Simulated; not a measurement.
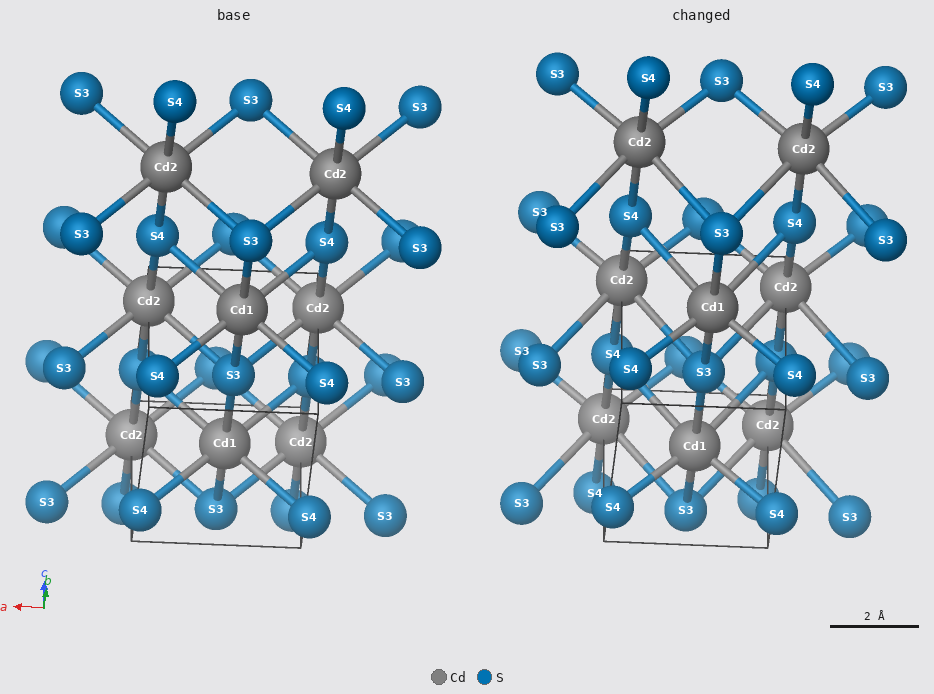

Left: a symmetric starting cell of CdS. Right: the same structure after one change, at the same scale. A ball-and-stick model of the cell of the calculation, repeated 1 × 2 × 1 with one cell outlined, seen from a free direction.

Theory: DFT PBE, scalar-relativistic, plane waves, PAW. (plane-wave cutoff 420 eV; k-point mesh 10 × 8 × 10; occupations gaussian; smearing width 0.05 eV; no spin polarisation)

### Which change leads from the left to the right?

The cell is strained by +8.6 % along c, +3.2 % along b, −3.1 % along a (volume +8.7 %) and atoms are displaced by up to 0.20 Å (root mean square over those that move 0.16 Å) relative to the cell: Cd2 0.20 Å along +c, S3 0.12 Å along −c. No relaxation follows. The starting cell wasn't computed here and needn't be at equilibrium, so the pressure needn't be due to the change alone.

### How do the computed properties respond?

The pressure is −2.7 GPa (not all of it need come from the change, since the unchanged cell can be under pressure at this level too). The principal stresses (compression positive) are 2.1 GPa along a, −5.0 GPa along b, −5.1 GPa along c. The largest forces, 0.39 eV/Å, act on S3 and S4; on S3 it points along +c. The forces mostly point back along the displacements (cosine −0.94). Among the bonded contacts that change: Cd–S 2.756 → 2.605 to 3.087 Å. The space group stays Pmmn (No. 59).

Timing: the PBE single point behind this (4 atoms in its input) took 38 s of wall time on one thread (processor not recorded). Launch command: `dft run input.yaml --threads 1 --pin off --max-ram 1331MiB --backend cpu --events-out ev --progress --plain --runs-dir out`. The program was a development build.
